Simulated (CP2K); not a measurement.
## A series of single points on CsSnBr₃

System: CsSnBr₃ (5 atoms in the cell).
Method: Kohn-Sham DFT of a periodic cell, PBEsol, GTH-PBE with UZH-TZVP basis, no spin polarisation (CP2K 2026.2).

The 6 runs differ only in the geometry, by an even scaling of the cell at fixed fractional positions. The structure derives from a Materials Project entry.

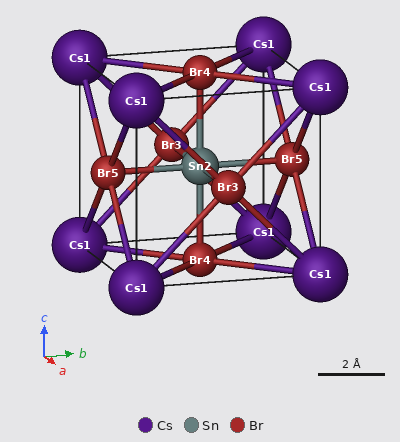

Figure 1. The structure of run 4 (ball-and-stick view of the cell of the calculation, seen slightly off an axis; atoms are numbered from 1 in the order of the input). An atom can appear more than once, as a periodic image.

### Input of run 4
```
&GLOBAL
  PROJECT cssnbr3_eos
  RUN_TYPE ENERGY_FORCE
  PRINT_LEVEL LOW
&END GLOBAL
&FORCE_EVAL
  METHOD QS
  STRESS_TENSOR ANALYTICAL
  &DFT
    BASIS_SET_FILE_NAME BASIS_MOLOPT_UZH
    POTENTIAL_FILE_NAME POTENTIAL_UZH
    WFN_RESTART_FILE_NAME previous-RESTART.kp
    &MGRID
      CUTOFF 450
      REL_CUTOFF 60
      NGRIDS 5
    &END MGRID
    &QS
      METHOD GPW
      EPS_DEFAULT 1.0E-10
    &END QS
    &KPOINTS
      SCHEME MONKHORST-PACK 5 5 5
      GAMMA_CENTERED T
      SYMMETRY T
      SYMMETRY_BACKEND SPGLIB
    &END KPOINTS
    &SCF
      SCF_GUESS RESTART
      EPS_SCF 1.0E-6
      MAX_SCF 100
      ADDED_MOS 16
      CHOLESKY OFF
      EPS_EIGVAL 1.0E-7
      &DIAGONALIZATION ON
        ALGORITHM STANDARD
      &END DIAGONALIZATION
      &MIXING ON
        METHOD BROYDEN_MIXING
        ALPHA 0.4
        BETA 1.5
        NBUFFER 8
      &END MIXING
      &SMEAR ON
        METHOD FERMI_DIRAC
        ELECTRONIC_TEMPERATURE [K] 580.226
      &END SMEAR
    &END SCF
    &XC
      &XC_FUNCTIONAL
        &GGA_X_PBE_SOL
        &END GGA_X_PBE_SOL
        &GGA_C_PBE_SOL
        &END GGA_C_PBE_SOL
      &END XC_FUNCTIONAL
    &END XC
    &PRINT
      &KPOINTS ON
      &END KPOINTS
      &MULLIKEN ON
      &END MULLIKEN
      &MO ON
        ENERGIES T
        OCCUPATION_NUMBERS T
        &EACH
          QS_SCF 0
        &END EACH
        ADD_LAST NUMERIC
      &END MO
    &END PRINT
  &END DFT
  &SUBSYS
    &CELL
      A 5.8776756483 0.0000000000 0.0000000000
      B 0.0000000000 5.8776756483 0.0000000000
      C 0.0000000000 0.0000000000 5.8776756483
      PERIODIC XYZ
    &END CELL
    &COORD
      Cs  0.0000000000 0.0000000000 0.0000000000
      Sn  2.9388378242 2.9388378242 2.9388378242
      Br  0.0000000000 2.9388378242 2.9388378242
      Br  2.9388378242 2.9388378242 0.0000000000
      Br  2.9388378242 0.0000000000 2.9388378242
    &END COORD
    &KIND Cs
      BASIS_SET TZVP-MOLOPT-PBE-GTH-q9
      POTENTIAL GTH-PBE-q9
    &END KIND
    &KIND Sn
      BASIS_SET TZVP-MOLOPT-PBE-GTH-q4
      POTENTIAL GTH-PBE-q4
    &END KIND
    &KIND Br
      BASIS_SET TZVP-MOLOPT-PBE-GTH-q7
      POTENTIAL GTH-PBE-q7
    &END KIND
    &PRINT
      &ATOMIC_COORDINATES ON
      &END ATOMIC_COORDINATES
      &CELL ON
      &END CELL
    &END PRINT
  &END SUBSYS
  &PRINT
    &FORCES ON
    &END FORCES
    &STRESS_TENSOR ON
    &END STRESS_TENSOR
  &END PRINT
&END FORCE_EVAL
```

Command:
```bash
OMP_NUM_THREADS=1 mpirun -n 4 cp2k.psmp -i cssnbr3_eos.inp -o cssnbr3_eos.out
```

Lattice vectors (Å) and fractional positions of run 4:
```
   5.877676    0.000000    0.000000
   0.000000    5.877676    0.000000
   0.000000    0.000000    5.877676
Cs  0.000000  0.000000  0.000000
Sn  0.500000  0.500000  0.500000
Br  0.000000  0.500000  0.500000
Br  0.500000  0.500000  0.000000
Br  0.500000  0.000000  0.500000
```

Run 5 differs from it as follows:
```diff
-      A 5.8776756483 0.0000000000 0.0000000000
-      B 0.0000000000 5.8776756483 0.0000000000
-      C 0.0000000000 0.0000000000 5.8776756483
+      A 5.9158434427 0.0000000000 0.0000000000
+      B 0.0000000000 5.9158434427 0.0000000000
+      C 0.0000000000 0.0000000000 5.9158434427
-      Sn  2.9388378242 2.9388378242 2.9388378242
-      Br  0.0000000000 2.9388378242 2.9388378242
-      Br  2.9388378242 2.9388378242 0.0000000000
-      Br  2.9388378242 0.0000000000 2.9388378242
+      Sn  2.9579217213 2.9579217213 2.9579217213
+      Br  0.0000000000 2.9579217213 2.9579217213
+      Br  2.9579217213 2.9579217213 0.0000000000
+      Br  2.9579217213 0.0000000000 2.9579217213
```

### Results, with one run withheld

```csv
run,volume per atom (Å³),"free energy per atom, from the lowest run given (meV)",pressure (GPa),gap on the mesh (eV)
1,37.426,7.48,1.28,1.73
2,38.222,2.47,0.74,1.76
3,39.019,0.00,0.26,1.79
4,40.611,1.58,−0.55,1.86
5,41.408,?,?,?
6,42.204,10.35,−1.19,1.92
```

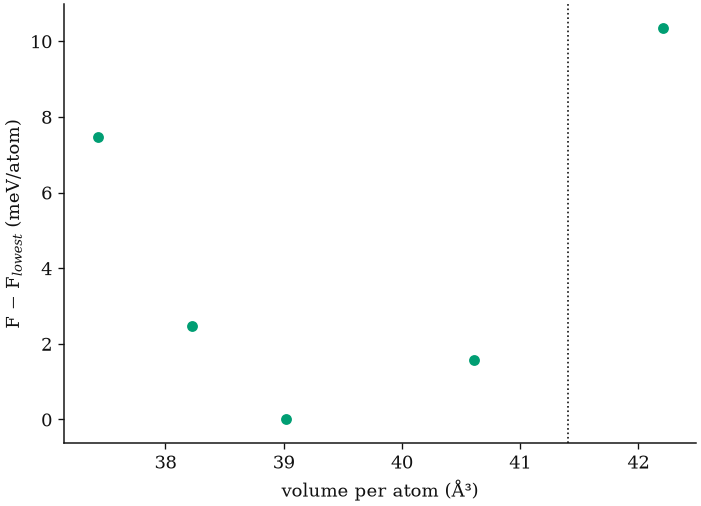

Figure 2. Free energy per atom of the runs given; the dotted line marks run 5.

Estimate the energy of run 5 from the others.

A cubic polynomial in V^(−2/3) (the Birch–Murnaghan form), fitted to the 5 runs given, misses them by under 0.01 meV per atom. With x = V^(−2/3) − 0.08631 Å⁻², it reads F = −0.37883 + 127.74 x + 7.8405e+05 x² + 3.4534e+06 x³ (meV per atom). At run 5 it gives 5.17 meV per atom, and the run itself gives 5.16. The slope of the fit gives a pressure −dF/dV of −0.89 GPa there, and the run prints −0.89 GPa. The fit has its minimum at 39.493 Å³ per atom, where V d²F/dV² gives 21 GPa: the bulk modulus at this level, since symmetry fixes the shape and the positions. The gap on the mesh goes, without turning, from 1.73 eV in run 1 to 1.92 eV in run 6; run 5 has 1.89 eV. These are gaps of this functional on this mesh, which can miss the band edges; they aren't the measured gap.

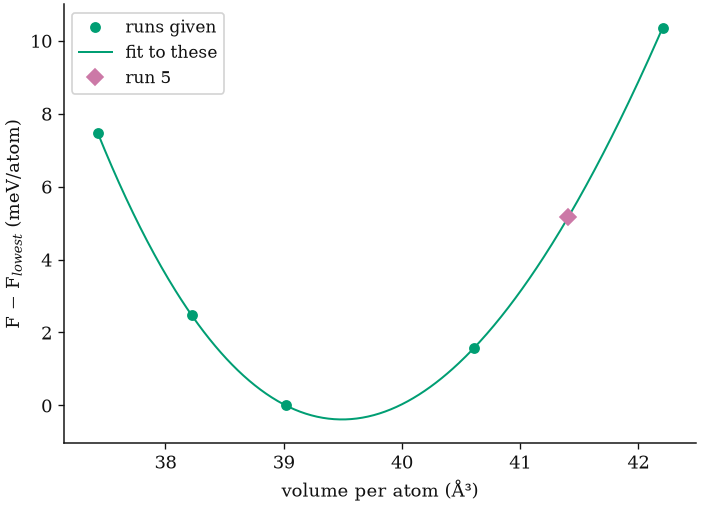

Figure 3. The fit and the withheld run.

### Some lines of the output (run 5)
```
[...]
 CELL| Volume [angstrom^3]:                                           207.037978
 CELL_REF| Volume [angstrom^3]:                                       207.037978
                        Smear method:                                FERMI_DIRAC
  Step     Update method      Time    Convergence         Total energy    Change
  Fermi energy:                                                 0.08406081534210
  Total energy:                                               -63.91633064777188
  Total energy (extrapolated to T->0):                        -63.91633064772905
 MO| E(Fermi):            0.084061 a.u.          2.287411 eV
 MO| Band gap:            0.125995 a.u.          3.428497 eV
 MO| Band gap:            0.134682 a.u.          3.664877 eV
```

Run times: 6 timed runs behind this (PBEsol single point; inputs of 5 atoms) took 5.4 to 10 s of wall time each (median 8.7 s), on 4 MPI ranks of Arm Neoverse V2. The hosts were shared, so the times are rough.
